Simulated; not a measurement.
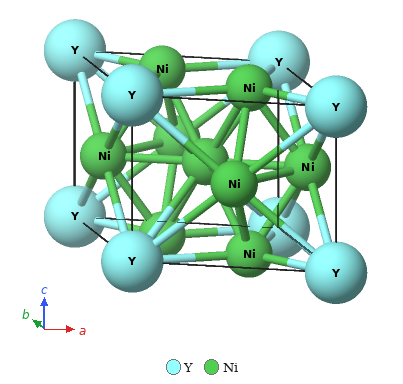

An orthographic ball-and-stick view of the structure, slightly off an axis. The conventional unit cell is drawn as a box. Cell: a = 4.81 Å, b = 4.81 Å, c = 3.90 Å, α = 90.00°, β = 90.00°, γ = 120.00°.

The cell started as a structure as deposited in the Crystallography Open Database. Earlier steps of the study, as a rule a relaxation of our own, may have changed the cell and positions, so they can lie some per cent off the listed ones. An electronic-structure calculation with the program was run on it.

Question: Explain the picture.

Answer: The solid is YNi₅. The symmetry is that of P6/mmm (No. 191), on a primitive hexagonal lattice. Among the common structure types it is CaCu₅ type. One cell contains 1 Y, 5 Ni, 6 atoms in all. Y is coordinated by 18 Ni at about 2.8 to 3.1 Å. The bonds build a three-dimensional framework.

Calculation details: DFT PBEsol, scalar-relativistic, plane waves, PAW; plane waves up to 420 eV, the zone sampled with 12×12×10 points, Gaussian smearing of 0.1 eV, collinear spins.

Question: Which atoms carry magnetic moments in this run, and how do they order?

Answer: The state reached is ferromagnetic. Sizes: Ni 0.3 μB; net moment 1.4 μB in the run's cell of 6 atoms.

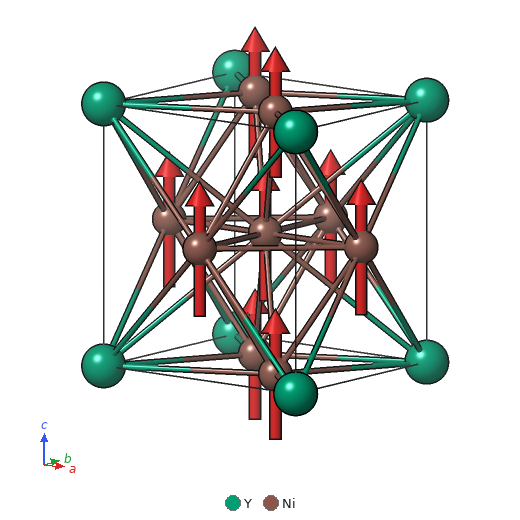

Site moments above 0.25 μB as arrows, small induced ones on non-metal atoms left out (red along the largest or up, blue against, purple across). The run's cell of 6 atoms is drawn.

Question: Predict the gap.

Answer: No gap: in this calculation bands cross the Fermi level.

Question: Give the Bader charge of each element.

Answer: Y +1.62 e; Ni -0.32 e.

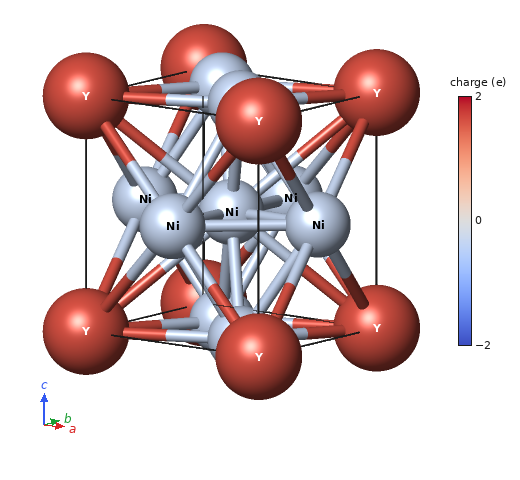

The atoms coloured by those charges. The run's cell of 6 atoms is drawn.

Question: Do the forces and the stress vanish for this geometry?

Answer: Yes. All forces vanish to within 0.01 eV/Å. The pressure is 0.0 GPa, close to zero.

Timing: the run behind this (6 atoms in its input, 2 SCF iterations) needed 4.8 min (wall time) on one thread of Arm Neoverse V1, with a peak memory of 1.4 GiB. The command was `dft run input.yaml --threads 1 --pin off --max-ram 2560MiB --backend cpu --events-out ev --progress --plain --runs-dir out`. The host was shared with other jobs. The program was a development build.
